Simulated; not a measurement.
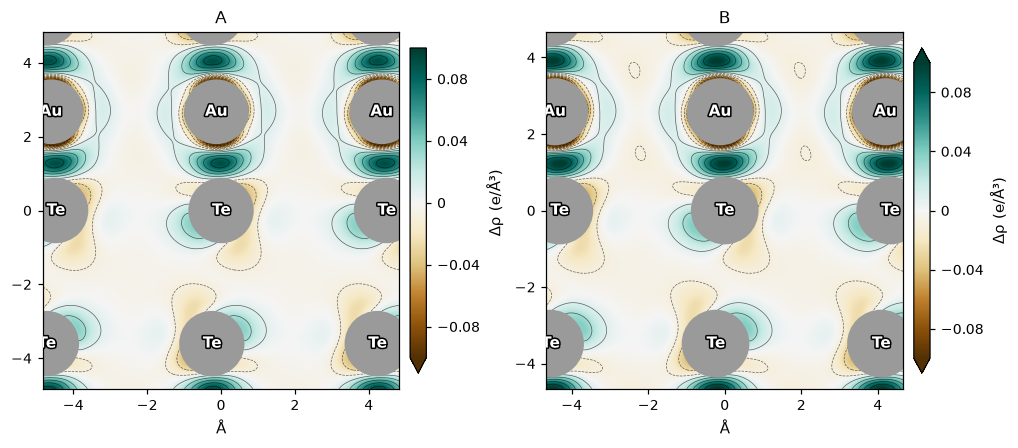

AgTe₄Au: deformation density on the (101̄) plane of the conventional cell at two volumes, with the same fractional coordinates and one colour scale. Grey discs cover the cores. Panel B has 90 % of the volume of panel A.

Space group P2/c.

The calculation used DFT PBE, scalar-relativistic, plane waves, PAW.

**What changes between the database cell and the scaled one?**

From A to B, Au–Te goes from 2.68 to 2.58 Å, and Δρ at its midpoint from +0.09 to +0.1 e/Å³.
The pressure is 3 GPa in A and 13 GPa in B.
Bader charges in A: Ag +0.04, Te +0.07 and Au −0.31 e; in B: Ag −0.01, Te +0.10 and Au −0.38 e.
The rearranged charge is 0.19 e an atom in A and 0.19 e in B.
The scaled cell isn't relaxed: forces reach 1.1 eV/Å.

Run times: two timed runs behind this (inputs of 12 atoms) took 96 s of wall time each, on 4 threads of Arm Neoverse N1. The hosts were shared, and the program was a development build.
